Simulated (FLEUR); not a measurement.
# Energy of AgI along an even scaling of the cell

System: AgI (Fm-3m, 2 atoms in the cell).
Method: Kohn-Sham DFT of a periodic cell, LDA, all-electron, no spin polarisation (FLEUR MaX-R8.1 (later development tree)).

The 5 runs differ only in the geometry, by an even scaling of the cell at fixed fractional positions. The structure derives from a Materials Project entry.

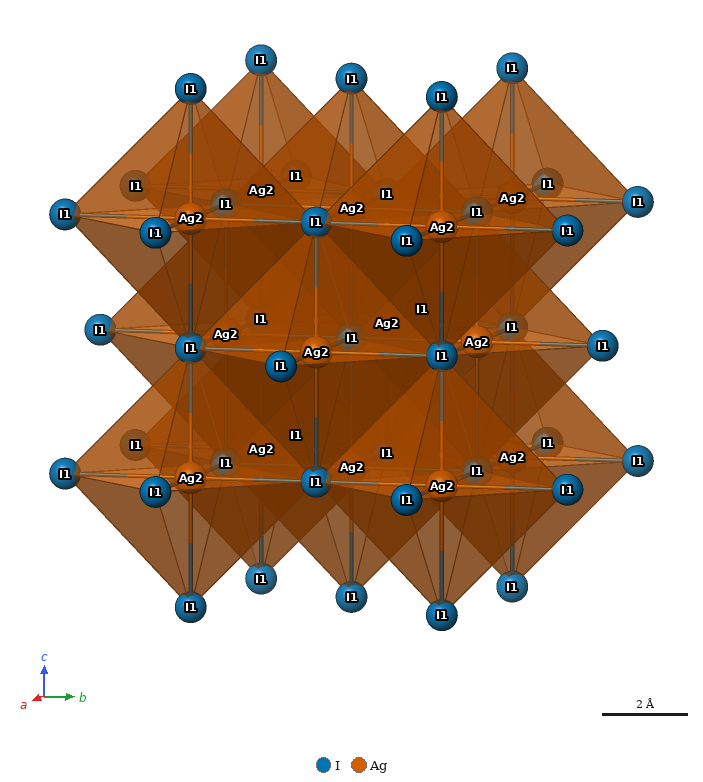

Figure 1. The structure of run 3 (polyhedral view of the cell 4 times as large as that of the calculation, set on its symmetry axes, seen slightly off an axis; polyhedra are completed across the faces of the cell; atoms are numbered from 1 in the order of the input). An atom can appear more than once, as a periodic image.

## Input of run 3
```
<?xml version="1.0" encoding="UTF-8" standalone="no"?>
<fleurInput fleurInputVersion="0.39">
   <comment>
      AgI                                                                                                 
   </comment>
   <calculationSetup>
      <cutoffs Kmax="4.1" Gmax="12.7" GmaxXC="12.7" numbands="0"/>
      <scfLoop itmax="60" minDistance="0.00001" maxIterBroyd="15" imix="Anderson" alpha="0.05" precondParam="0.0" spinf="2.0" sdNocoIR="T"/>
      <coreElectrons ctail="T" frcor="F" kcrel="0" coretail_lmax="0"/>
      <xcFunctional name="vwn" relativisticCorrections="F"/>
      <magnetism jspins="1"/>
      <soc l_soc="F" theta="0.0" phi="0.0" spav="F"/>
      <expertModes spex="0" secvar="F"/>
      <geometryOptimization l_f="F" forcealpha="1.0" forcemix="BFGS" epsdisp="0.00001" epsforce="0.00001"/>
      <ldaU l_linMix="F" mixParam="0.05" spinf="1.0"/>
   </calculationSetup>
   <cell>
      <bzIntegration valenceElectrons="42.0" mode="hist" fermiSmearingEnergy="0.00183747">
         <kPointListSelection listName="default-1"/>
         <!-- k-points included here -->
         <xi:include xmlns:xi="http://www.w3.org/2001/XInclude" href="kpts.xml"> </xi:include>
      </bzIntegration>
      <!-- symmetry operations included here -->
      <xi:include xmlns:xi="http://www.w3.org/2001/XInclude" href="sym.xml"> </xi:include>
      <bulkLattice scale="1.0000000000">
         <bravaisMatrix>
            <row-1>    0.0000000000000000     5.8288602313286990     5.8288602313286990</row-1>
            <row-2>    5.8288602313286990     0.0000000000000000     5.8288602313286990</row-2>
            <row-3>    5.8288602313286990     5.8288602313286990     0.0000000000000000</row-3>
         </bravaisMatrix>
      </bulkLattice>
   </cell>
   <atomSpecies>
      <species name="Iodine (I)" element="I" atomicNumber="53">
         <mtSphere radius="2.48" gridPoints="847" logIncrement="0.015"/>
         <atomicCutoffs lmax="10" lnonsphr="10"/>
         <electronConfig flipSpins="F">
            <coreConfig>(1s1/2) (2s1/2) (2p1/2) (2p3/2) (3s1/2) (3p1/2) (3p3/2) (4s1/2) (3d3/2) (3d5/2)</coreConfig>
            <valenceConfig>(4p1/2) (4p3/2) (5s1/2) (4d3/2) (4d5/2) (5p1/2) (5p3/2)</valenceConfig>
            <stateOccupation state="(5p1/2)" spinUp="0.833333" spinDown="0.833333"/>
            <stateOccupation state="(5p3/2)" spinUp="1.666667" spinDown="1.666667"/>
         </electronConfig>
         <energyParameters s="5" p="5" d="5" f="4"/>
         <lo type="SCLO" l="1" n="4" eDeriv="0"/>
         <lo type="SCLO" l="1" n="4" eDeriv="1"/>
         <lo type="SCLO" l="2" n="4" eDeriv="0"/>
         <lo type="SCLO" l="2" n="4" eDeriv="1"/>
         <lo type="SCLO" l="0" n="5" eDeriv="2"/>
         <lo type="SCLO" l="3" n="4" eDeriv="2"/>
      </species>
      <species name="Silver (Ag)" element="Ag" atomicNumber="47">
         <mtSphere radius="2.66" gridPoints="879" logIncrement="0.015"/>
         <atomicCutoffs lmax="10" lnonsphr="10"/>
         <electronConfig flipSpins="F">
            <coreConfig>(1s1/2) (2s1/2) (2p1/2) (2p3/2) (3s1/2) (3p1/2) (3p3/2) (3d3/2) (3d5/2)</coreConfig>
            <valenceConfig>(4s1/2) (4p1/2) (4p3/2) (5s1/2) (4d3/2) (4d5/2)</valenceConfig>
            <stateOccupation state="(5s1/2)" spinUp="0.500000" spinDown="0.500000"/>
         </electronConfig>
         <energyParameters s="5" p="5" d="4" f="4"/>
         <lo type="SCLO" l="0" n="4" eDeriv="0"/>
         <lo type="SCLO" l="1" n="4" eDeriv="0"/>
         <lo type="SCLO" l="1" n="4" eDeriv="1"/>
         <lo type="SCLO" l="2" n="4" eDeriv="2"/>
         <lo type="SCLO" l="3" n="4" eDeriv="2"/>
      </species>
   </atomSpecies>
   <atomGroups>
      <atomGroup species="Iodine (I)">
         <relPos label="                   1">1.000/2.000 1.000/2.000 1.000/2.000</relPos>
         <force calculate="T" relaxXYZ="TTT"/>
      </atomGroup>
      <atomGroup species="Silver (Ag)">
         <relPos label="                   2">.0000000000 .0000000000 .0000000000</relPos>
         <force calculate="T" relaxXYZ="TTT"/>
      </atomGroup>
   </atomGroups>
   <output dos="F" band="F" slice="F">
      <checks vchk="F" cdinf="F"/>
      <bandDOS minEnergy="-.5*Htr" maxEnergy="0.5*Htr" sigma="0.015" storeEVData="T"/>
      <vacuumDOS vacdos="F" integ="F" star="F" nstars="0" locx1="0.0" locy1="0.0" locx2="0.0" locy2="0.0" nstm="0" tworkf="0.0"/>
      <unfoldingBand unfoldBand="F" supercellX="1" supercellY="1" supercellZ="1"/>
      <plotting iplot="0" polar="F">
         <plot TwoD="T" vec1="  1.0  0.0  0.0" vec2="  0.0  1.0  0.0" vec3="  0.0  0.0  1.0" zero="  0.0  0.0  0.0" file="plot"/>
      </plotting>
      <chargeDensitySlicing numkpt="0" minEigenval="0.0" maxEigenval="0.0" nnne="0" pallst="F"/>
      <specialOutput eonly="F"/>
      <moessbauerParams electricFieldGradient="T" isomerShift="T" coreHyperfine="T" valenceHyperfine="T"/>
      <magneticCircularDichroism mcd="F" energyLo="-10.0" energyUp="0.0"/>
   </output>
  <!-- We include the file relax.xml here to enable relaxations (see documentation) -->
  <xi:include xmlns:xi="http://www.w3.org/2001/XInclude" href="relax.xml"> <xi:fallback/> </xi:include>
</fleurInput>
```

Command:
```bash
inpgen -f crystal.txt -profile fastHighL; fleur_MPI
```

Lattice vectors (Å) and fractional positions of run 3:
```
   0.000000    3.084500    3.084500
   3.084500    0.000000    3.084500
   3.084500    3.084500    0.000000
I   0.500000  0.500000  0.500000
Ag  0.000000  0.000000  0.000000
```

Run 4 has the same physical settings and fractional positions; its lattice vectors (Å) are:
```
   0.000000    3.125090    3.125090
   3.125090    0.000000    3.125090
   3.125090    3.125090    0.000000
```

## Results, with one run withheld

```csv
run,volume per atom (Å³),"free energy per atom, from the lowest run given (meV)",gap on the mesh (eV)
1,27.586,0.00,0.36
2,28.173,13.57,0.41
3,29.346,47.95,0.52
4,30.520,?,?
5,31.107,112.62,0.66
```

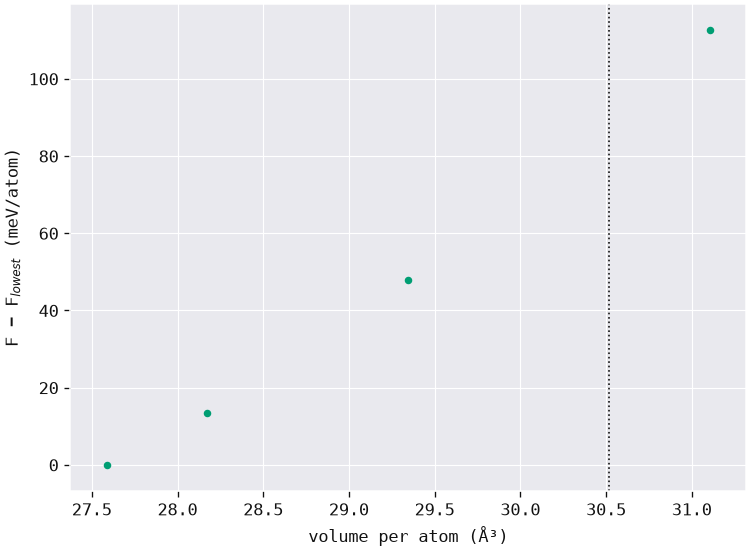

Figure 2. Free energy per atom of the runs given; the dotted line marks run 4.

Fit the runs given and predict run 4.

A quadratic polynomial in V^(−2/3) (the Birch–Murnaghan form), fitted to the 4 runs given, misses them by at most 0.12 meV per atom. With x = V^(−2/3) − 0.10594 Å⁻², it reads F = 36.971 − 12581 x + 6.3242e+05 x² (meV per atom). At run 4 it gives 89.53 meV per atom, and the run itself gives 89.61. The fit has no minimum inside this range. The gap on the mesh goes, without turning, from 0.36 eV in run 1 to 0.66 eV in run 5; run 4 has 0.61 eV. These are gaps of this functional on this mesh, which can miss the band edges; they aren't the measured gap.

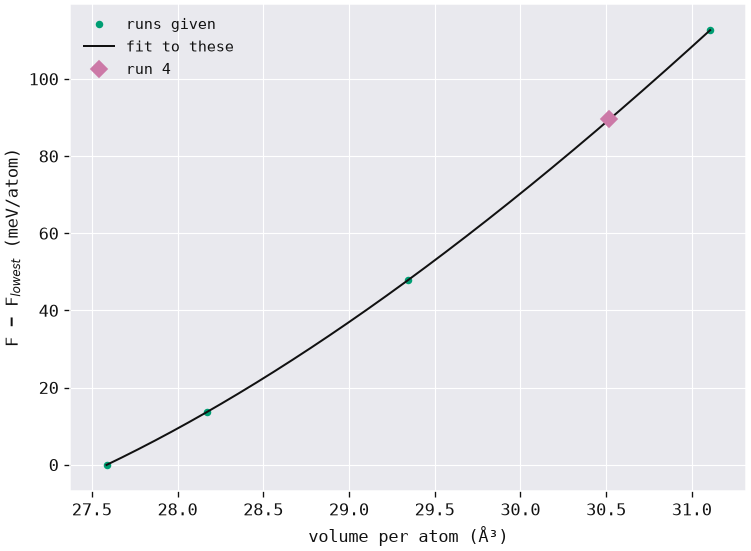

Figure 3. The fit and the withheld run.

## Output (run 4)
```
Welcome to FLEUR        (www.flapw.de)
      MaX-Release 8.1          (www.max-centre.eu)

 ========== k-point set info ==========
 Selected k-point list: default-1
 k-point list type: mesh
 8 x 8 x 8
 Number of k points: 29

 ------------Calculation Setup---------------------------
 Number of MPI-tasks      :            1
 Number of PE/node        :            1
 Number of OMP-threads    :            1
 Most efficient MPI parallelization for:
           1          29
 Additional eigenvalue parallelization possible
 Number of basis functions:          615
 Approximate size of matrices (H+S) per k-point:         0.006 GB
 --------------------------------------------------------

 Iteration:     1   Distance:       5.07557481 me/bohr^3

 Iteration:     2   Distance:       4.62221421 me/bohr^3

 Iteration:     3   Distance:       2.82258762 me/bohr^3

 Iteration:     4   Distance:       0.92223185 me/bohr^3

 Iteration:     5   Distance:       0.56110882 me/bohr^3

 Iteration:     6   Distance:       0.07220897 me/bohr^3

 Iteration:     7   Distance:       0.06647997 me/bohr^3

 Iteration:     8   Distance:       0.01237232 me/bohr^3

 Iteration:     9   Distance:       0.00473419 me/bohr^3

 Iteration:    10   Distance:       0.00254134 me/bohr^3

 Iteration:    11   Distance:       0.00122616 me/bohr^3

 Iteration:    12   Distance:       0.00008634 me/bohr^3

 Iteration:    13   Distance:       0.00004885 me/bohr^3

 Iteration:    14   Distance:       0.00000368 me/bohr^3

 ********************************************************************
 Run finished successfully
 Stop message:
   all done
 ********************************************************************
```

Cost: 5 timed runs behind this (LDA equation of state; inputs of 2 atoms) took 47 to 57 s of wall time each (median 52 s), on one thread of Arm Neoverse V2. The hosts were shared, so the times are rough.
